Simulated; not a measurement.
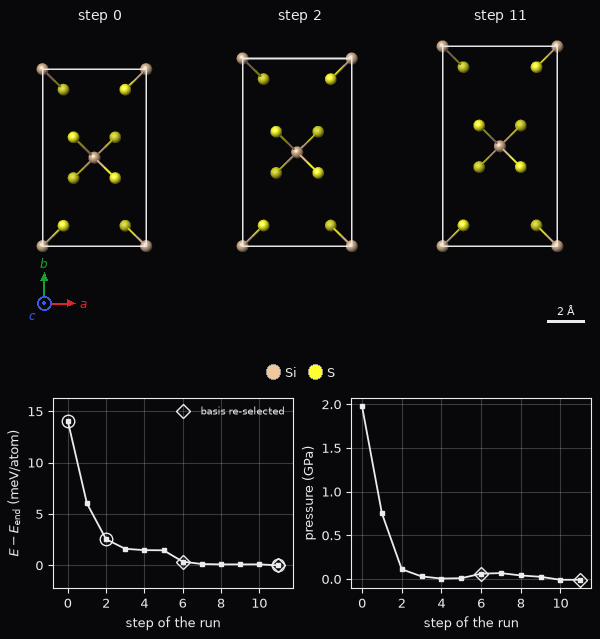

Frames of a relaxation of crystalline SiS₂ (set up in Ibam), marked on the history of the run. Style: ball-and-stick. Shown: the conventional cell (2 times the calculation's cell), along the c axis. Lengths and directions refer to the drawn axes.

Theory: DFT PBE, scalar-relativistic, plane waves, PAW.

The input:
```yaml
crystal:
  lattice:
    - [-2.8746902717, 4.9104522643, 2.7743526901]
    - [2.8746902717, -4.9104522643, 2.7743526901]
    - [2.8746902717, 4.9104522643, -2.7743526901]
  atoms:
    - { symbol: Si, position: [0.75, 0.75, 0.0] }
    - { symbol: Si, position: [0.25, 0.25, 0.0] }
    - { symbol: S, position: [0.88474514, 0.79856471, 0.68330985] }
    - { symbol: S, position: [0.11525487, 0.20143529, 0.31669015] }
    - { symbol: S, position: [0.61525487, 0.29856471, 0.91381958] }
    - { symbol: S, position: [0.38474513, 0.70143529, 0.08618042] }
basis:
  ecutwfc: 420
kpoints:
  mp_grid: { grid: [6, 6, 6] }
hamiltonian:
  xc: pbe
scf:
  occupations: { method: gaussian, width: 0.02 }
output:
  forces: true
  stress: true
  eigenvalues: true
  write_density: true
  write_potential: true
  elf: true
  volumetric_format: npy
relax:
  adjacent_minimum: "off"
  f_tol: 0.005
  max_steps: 80
  cell: { stress_tol: 0.05 }
```

Command:
```bash
dft run input.yaml --threads 4 --pin off --max-ram 6144MiB --backend cpu --events-out ev --progress --plain --runs-dir out
```

Describe the path.

The largest moves relative to the cell, 0.18 Å, are those of S3, S4, S5 and S6. S5 goes along [2 −1 0]. Si stays in place. Cell: a 5.749 → 6.369 Å (+10.8 %), b 9.821 → 11.088 Å (+12.9 %), c 5.549 → 5.593 Å (+0.8 %). Volume +26.1 %. Some distances before and after: Si1–S3 2.132 → 2.149 Å. The space group stays Ibam (No. 72). Over 9 accepted moves (11 points after the start) the energy falls by 14.1 meV per atom. The largest force component goes from 0.24 to 0.0033 eV/Å. Pressure: 1.98 GPa at the start and −0.01 GPa at the end. The SCF was repeated twice at an unchanged geometry on a basis and grid sized afresh for the cell, which shifted the energy by 1.1 meV per atom at most. Energy changes below include the shifts from bases selected anew. From step 0 to 2: S atoms move most (0.08 Å), volume +12.7 %, energy −11.5 meV per atom. From step 2 to 11: S atoms move most (0.09 Å), volume +11.9 %, energy −2.5 meV per atom.

```
step  E − E(0), meV/atom  largest force component, eV/Å  pressure, GPa  volume, Å³/atom                      note
   0                0.00                         0.2381           1.98           26.109                          
   1               -8.04                         0.0984           0.75           27.765                          
   2              -11.53                         0.0175           0.11           29.416                          
   3              -12.47                         0.0149           0.03           30.730                          
   4              -12.60                         0.0068           0.01           31.123                          
   5              -12.61                         0.0044           0.01           31.345                          
   6              -13.71                         0.0034           0.06           31.345  same geometry, new basis
   7              -13.95                         0.0109           0.07           32.203                          
   8              -13.98                         0.0089           0.04           32.804                          
   9              -13.98                         0.0063           0.03           32.839                          
  10              -13.98                         0.0032          -0.01           32.914                          
  11              -14.08                         0.0033          -0.01           32.914  same geometry, new basis
```

Timing: a run of the PBE cell relaxation behind this (6 atoms in its input) took 42 s on 4 threads of Arm Neoverse V1, with a peak memory of 0.6 GiB. The host was shared, so the time is rough. The program was a development build.
